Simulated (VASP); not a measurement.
## Band-structure calculation of WO$_{3}$

WO$_{3}$ (Pm-3m, 4 atoms in the cell), computed with DFT, PBE, plane waves, PAW (VASP 6.6.1).

The structure derives from a Materials Project entry. The geometry comes from this level: r2SCAN (a point of a series of strains). It belongs to a series of runs on one base structure; here: hydrostatic strain -2.1%.

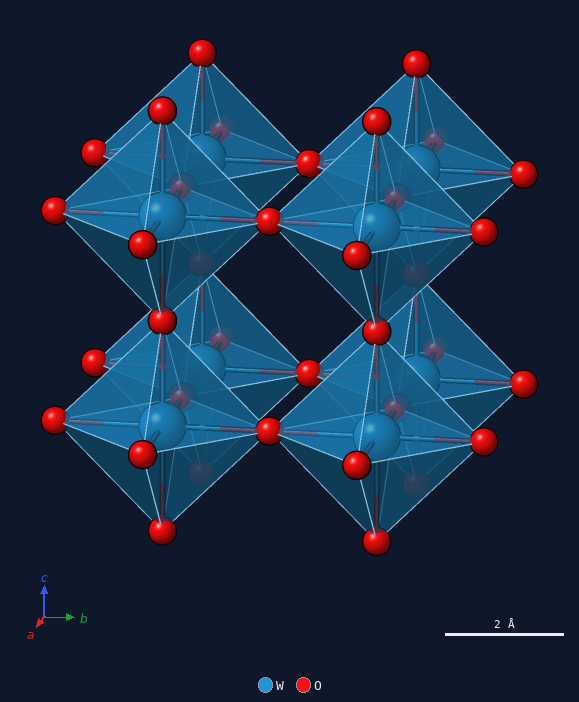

**Figure 1.** The structure (polyhedral view of the cell of the calculation, seen slightly off an axis; polyhedra are completed across the faces of the cell).

### INCAR
```
ENCUT = 520.000000
SIGMA = 0.020000
EDIFF = 1.00e-07
GGA = PE
PREC = Accurate
IBRION = -1
ISIF = 2
ISMEAR = -1
NBANDS = 24
NELM = 120
NSW = 0
LASPH = .TRUE.
LCHARG = .TRUE.
LELF = .TRUE.
LWAVE = .FALSE.
LREAL = .FALSE.
```

### KPOINTS
```
KPOINTS created by Atomic Simulation Environment
0
Gamma
6 6 6
0 0 0
```

### KPOINTS_OPT
```
special points
4
Reciprocal
0.0000000000 0.0000000000 0.0000000000 1
0.0000000000 0.5000000000 0.0000000000 1
0.5000000000 0.5000000000 0.0000000000 1
0.5000000000 0.5000000000 0.5000000000 1
```

### POSCAR
```
W  O
 1.0000000000000000
     3.7182237491999999    0.0000000000000000    0.0000000000000000
     0.0000000000000000    3.7182237491999999    0.0000000000000000
     0.0000000000000000    0.0000000000000000    3.7182237491999999
 W   O
   1   3
Cartesian
  0.0000000000000000  0.0000000000000000  0.0000000000000000
  0.0000000000000000  0.0000000000000000  1.8591118745999999
  0.0000000000000000  1.8591118745999999  0.0000000000000000
  1.8591118745999999  0.0000000000000000  0.0000000000000000
```

Run as:
```bash
mpirun -np 1 vasp_std
```

### OSZICAR
```
N       E                     dE             d eps       ncg     rms          rms(c)
DAV:   1     0.285913095149E+03    0.28591E+03   -0.16899E+04   960   0.139E+03
DAV:   2    -0.284646702875E+02   -0.31438E+03   -0.29543E+03  1144   0.399E+02
DAV:   3    -0.448659922182E+02   -0.16401E+02   -0.16309E+02  1200   0.948E+01
DAV:   4    -0.450315782427E+02   -0.16559E+00   -0.16557E+00  1024   0.106E+01
DAV:   5    -0.450335162651E+02   -0.19380E-02   -0.19379E-02  1208   0.111E+00    0.550E+01
DAV:   6    -0.362542517947E+02    0.87793E+01   -0.25203E+01  1000   0.503E+01    0.119E+01
DAV:   7    -0.360547419520E+02    0.19951E+00   -0.18272E+00  1008   0.124E+01    0.138E+01
DAV:   8    -0.360259354310E+02    0.28807E-01   -0.38558E-01  1000   0.811E+00    0.773E+00
DAV:   9    -0.359540852285E+02    0.71850E-01   -0.63774E-02  1024   0.335E+00    0.142E+00
DAV:  10    -0.359520393285E+02    0.20459E-02   -0.50767E-03  1160   0.659E-01    0.189E-01
DAV:  11    -0.359519656825E+02    0.73646E-04   -0.10750E-03  1112   0.319E-01    0.904E-02
DAV:  12    -0.359520000455E+02   -0.34363E-04   -0.11549E-04  1056   0.974E-02    0.126E-01
DAV:  13    -0.359519800406E+02    0.20005E-04   -0.50212E-05  1024   0.900E-02    0.565E-03
DAV:  14    -0.359519808442E+02   -0.80364E-06   -0.22184E-06  1176   0.122E-02    0.702E-03
DAV:  15    -0.359519808954E+02   -0.51136E-07   -0.17887E-07   832   0.496E-03
   1 F= -.35951981E+02 E0= -.35951981E+02  d E =-.124689E-08
       N       E                     dE             ncg
DAV:   1     0.269221600579E+03   -0.40648E+04      192
DAV:   2    -0.924139645965E+03   -0.11934E+04      240
DAV:   3    -0.983895118965E+03   -0.59755E+02      224
DAV:   4    -0.984581811176E+03   -0.68669E+00      240
DAV:   5    -0.984592631262E+03   -0.10820E-01      232
DAV:   6    -0.984592988801E+03   -0.35754E-03      248
DAV:   7    -0.984593005098E+03   -0.16297E-04      224
DAV:   8    -0.984593005952E+03   -0.85356E-06      224
DAV:   9    -0.984593005999E+03   -0.46875E-07      192
```

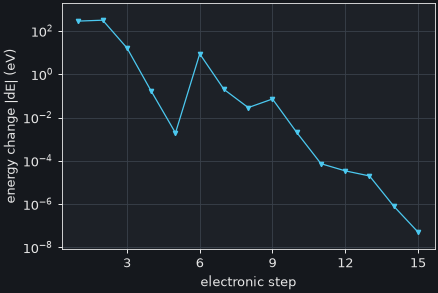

**Figure 2.** Convergence of the self-consistent field: energy change |dE| against the electronic step. It takes 15 electronic steps. The density is held fixed in the first few steps, and dE rises again when its update begins.

### Parts of OUTCAR
```
k-points           NKPTS =     20   k-points in BZ     NKDIM =     20   number of bands    NBANDS=     24

   NELECT =      32.0000    total number of electrons

   dimension x,y,z NGX =    28 NGY =   28 NGZ =   28
   dimension x,y,z NGXF=    56 NGYF=   56 NGZF=   56

  energy-cutoff  :      520.00
  volume of cell :       51.41
      direct lattice vectors                 reciprocal lattice vectors
     3.718223749  0.000000000  0.000000000     0.268945622  0.000000000  0.000000000
     0.000000000  3.718223749  0.000000000     0.000000000  0.268945622  0.000000000
     0.000000000  0.000000000  3.718223749     0.000000000  0.000000000  0.268945622

 k-points in reciprocal lattice and weights: KPOINTS created by Atomic Simulation Env
   0.00000000  0.00000000  0.00000000       0.005
   0.16666667  0.00000000  0.00000000       0.028
   0.33333333  0.00000000  0.00000000       0.028
   0.50000000  0.00000000  0.00000000       0.014
   0.16666667  0.16666667  0.00000000       0.056
   0.33333333  0.16666667  0.00000000       0.111
   0.50000000  0.16666667  0.00000000       0.056
   0.33333333  0.33333333  0.00000000       0.056
   0.50000000  0.33333333  0.00000000       0.056
   0.50000000  0.50000000  0.00000000       0.014
   0.16666667  0.16666667  0.16666667       0.037
   0.33333333  0.16666667  0.16666667       0.111
   0.50000000  0.16666667  0.16666667       0.056
   0.33333333  0.33333333  0.16666667       0.111
   0.50000000  0.33333333  0.16666667       0.111
   0.50000000  0.50000000  0.16666667       0.028
   0.33333333  0.33333333  0.33333333       0.037
   0.50000000  0.33333333  0.33333333       0.056
   0.50000000  0.50000000  0.33333333       0.028
   0.50000000  0.50000000  0.50000000       0.005

 E-fermi :   2.6420

 k-point     1 :       0.0000    0.0000    0.0000
  band No.  band energies     occupation
      1     -72.3240      2.00000
      2     -36.6036      2.00000
      3     -36.6036      2.00000
      4     -36.6036      2.00000
      5     -16.5136      2.00000
      6     -15.7131      2.00000
      7     -15.7131      2.00000
      8      -0.8713      2.00000
      9      -0.8713      2.00000
     10      -0.8713      2.00000
     11       0.9564      2.00000
     12       0.9564      2.00000
     13       0.9564      2.00000
     14       1.1940      2.00000
     15       1.1940      2.00000
     16       1.1940      2.00000
     17       2.9903      0.00000
     18       2.9903      0.00000
     19       2.9903      0.00000
     20       8.7240      0.00000
     21       8.7240      0.00000
     22       9.2297      0.00000
     23      16.8801      0.00000
     24      16.8801      0.00000

 k-point     2 :       0.1667    0.0000    0.0000
  band No.  band energies     occupation
      1     -72.3237      2.00000
      2     -36.6304      2.00000
      3     -36.6024      2.00000
      4     -36.6024      2.00000
      5     -16.3830      2.00000
      6     -15.7067      2.00000
      7     -15.4597      2.00000
      8      -1.7890      2.00000
      9      -0.9694      2.00000
     10      -0.9694      2.00000
     11       0.2481      2.00000
     12       0.2481      2.00000
     13       0.3780      2.00000
     14       0.8693      2.00000
     15       1.1301      2.00000
     16       1.1301      2.00000
     17       3.0065      0.00000
     18       4.2387      0.00000
     19       4.2387      0.00000
     20       8.7276      0.00000
     21       9.6301      0.00000
     22      10.1900      0.00000
     23      16.1467      0.00000
     24      17.3393      0.00000

 k-point     3 :       0.3333    0.0000    0.0000
  band No.  band energies     occupation
      1     -72.3233      2.00000
      2     -36.6833      2.00000
      3     -36.5999      2.00000
      4     -36.5999      2.00000
      5     -16.2490      2.00000
      6     -15.6935      2.00000
      7     -14.6962      2.00000
      8      -3.9725      2.00000
      9      -1.3446      2.00000
     10      -1.3446      2.00000
     11      -0.2950      2.00000
     12      -0.2950      2.00000
     13      -0.2373      2.00000
     14       0.7006      2.00000
     15       1.1355      2.00000
     16       1.1355      2.00000
     17       3.0393      0.00000
     18       6.0092      0.00000
     19       6.0092      0.00000
     20       8.7348      0.00000
     21      10.7548      0.00000
     22      11.9885      0.00000
     23      14.7323      0.00000
     24      18.3960      0.00000

 k-point     4 :       0.5000    0.0000    0.0000
  band No.  band energies     occupation
      1     -72.3231      2.00000
      2     -36.7094      2.00000
      3     -36.5986      2.00000
      4     -36.5986      2.00000
      5     -16.2124      2.00000
      6     -15.6871      2.00000
      7     -14.1835      2.00000
      8      -5.0904      2.00000
      9      -1.5820      2.00000
     10      -1.5820      2.00000
     11      -0.4231      2.00000
     12      -0.3877      2.00000
     13      -0.3877      2.00000
     14       0.6188      2.00000
     15       1.1403      2.00000
     16       1.1403      2.00000
     17       3.0558      0.00000
     18       6.8324      0.00000
     19       6.8324      0.00000
     20       8.7383      0.00000
     21      11.8756      0.00000
     22      12.1556      0.00000
     23      13.9773      0.00000
     24      19.0347      0.00000

 k-point     5 :       0.1667    0.1667    0.0000
  band No.  band energies     occupation
      1     -72.3235      2.00000
      2     -36.6293      2.00000
      3     -36.6289      2.00000
      4     -36.6011      2.00000
      5     -16.2299      2.00000
      6     -15.5431      2.00000
      7     -15.3850      2.00000
      8      -1.8440      2.00000
      9      -1.8415      2.00000
     10      -1.0271      2.00000
     11      -0.8049      2.00000
     12      -0.0664      2.00000
     13       0.5195      2.00000
     14       0.6287      2.00000
     15       0.6469      2.00000
     16       1.1441      2.00000
     17       4.1629      0.00000
     18       4.3310      0.00000
     19       4.8943      0.00000
     20       9.3497      0.00000
     21      10.2263      0.00000
     22      10.8656      0.00000
     23      16.2935      0.00000
     24      16.7500      0.00000

 [... the levels of 14 k-points are left out ...]

 k-point    20 :       0.5000    0.5000    0.5000
  band No.  band energies     occupation
      1     -72.3212      2.00000
      2     -36.6984      2.00000
      3     -36.6984      2.00000
      4     -36.6984      2.00000
      5     -14.0955      2.00000
      6     -14.0955      2.00000
      7     -14.0955      2.00000
      8      -5.2749      2.00000
      9      -5.2749      2.00000
     10      -4.4656      2.00000
     11      -3.5771      2.00000
     12      -3.5771      2.00000
     13      -3.5771      2.00000
     14       2.2795      2.00000
     15       2.2795      2.00000
     16       2.2795      2.00000
     17       8.3992      0.00000
     18       8.3992      0.00000
     19       8.3992      0.00000
     20      11.2904      0.00000
     21      16.1828      0.00000
     22      16.1828      0.00000
     23      16.6931      0.00000
     24      16.6931      0.00000

  Total        8.4659763      8.4659763      8.4659763      0.0000000      0.0000000     -0.0000000
  in kB      263.8645629    263.8645629    263.8645629      0.0000000      0.0000000     -0.0000000
  external PRESSURE =     263.8645629 kB  Pullay stress =       0.0000000 kB

 POSITION                                       TOTAL-FORCE (eV/Angst)
 -----------------------------------------------------------------------------------
      0.00000      0.00000      0.00000         0.000000      0.000000      0.000000
      0.00000      0.00000      1.85911         0.000000      0.000000      0.000000
      0.00000      1.85911      0.00000         0.000000      0.000000      0.000000
      1.85911      0.00000      0.00000         0.000000      0.000000      0.000000
 -----------------------------------------------------------------------------------
    total drift:                               -0.000000      0.000000     -0.000000

  FREE ENERGIE OF THE ION-ELECTRON SYSTEM (eV)
  ---------------------------------------------------
  free  energy   TOTEN  =       -35.9519808954 eV

  energy  without entropy=      -35.9519808941  energy(sigma->0) =      -35.95198089
```

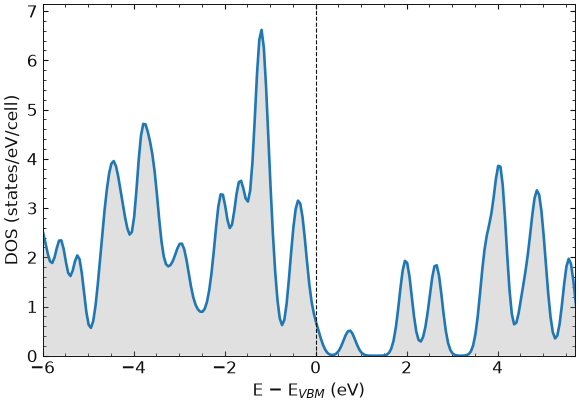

**Figure 3.** Density of states (the curve is built from the levels of the k mesh with Gaussians 0.3 eV wide, which also blur the band edges), with energies from the valence-band top. There is a gap of 0.71 eV on the k-point mesh. Small ripples come from the finite k-point mesh.

### Results in brief

- outcome: converged
- space group (tolerance 0.01 Å): Pm-3m (221)
- electrons treated: 32
- free energy: −35.9520 eV
- Fermi energy: 2.642 eV
- band gap: 0.71 eV
- pressure: 26.39 GPa
- largest force (length of the vector): under 0.001 eV/Å
- hardware: 1 CPU thread, shared host
- wall time: 25 s
- peak memory: 0.18 GiB

### Remarks

Spin–orbit coupling is left out, which matters for W. The cell is under a pressure of 26 GPa at this level, so it is not at its volume of zero pressure.

Hardware used: one MPI rank of Intel Xeon Platinum 8488C. The machine was shared with other jobs.
